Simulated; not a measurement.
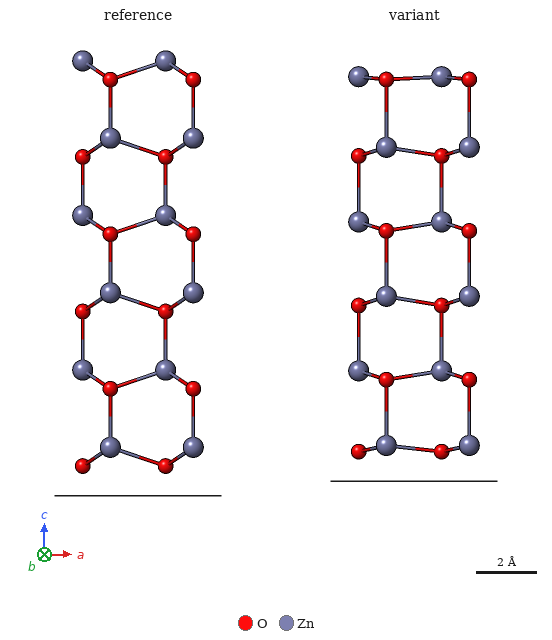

Left: a (0 0 1) slab of ZnO as cut from the relaxed bulk. Right: the same structure after one change, at the same scale. Style: ball-and-stick. Shown: the 2 × 2 repeat of the cell, outlined in the plane, without the vacuum, along the b axis.

Level of theory: DFT PBEsol, scalar-relativistic, plane waves, PAW. (plane-wave cutoff 420 eV; occupations gaussian; no spin polarisation) The k-mesh is chosen for each cell (9×9×6, 9×9×1). Smearing widths differ between the runs.

The atoms of the slab are relaxed at the bulk's in-plane cell.

**What does the change do?**

The surface energy (mean of the two faces) falls from 2.04 to 1.65 J/m². The top spacing, between the Zn and O planes, goes from 0.63 to 0.09 Å (−85.1 %), the bottom one (O to Zn) from 0.63 to 0.21 Å (−67.0 %). The cell doesn't change. The largest move relative to the structure's centre is that of a Zn atom, 0.53 Å along the normal (−c). Largest moves by element: Zn 0.53 Å, O 0.49 Å. Among the bonded contacts that change: O–Zn 1.970 → 1.867 to 2.287 Å.

Wall-clock times, where recorded: PBEsol single point (2 runs, 4 to 12 atoms), 2.5 to 20 s each on 1 to 2 threads; PBEsol relaxation (12 atoms), 3.5 min on one thread. They ran on AMD EPYC 9R45 (Zen 5), where recorded. This isn't a like-for-like benchmark. Some hosts were shared with other jobs. The program was a development build.
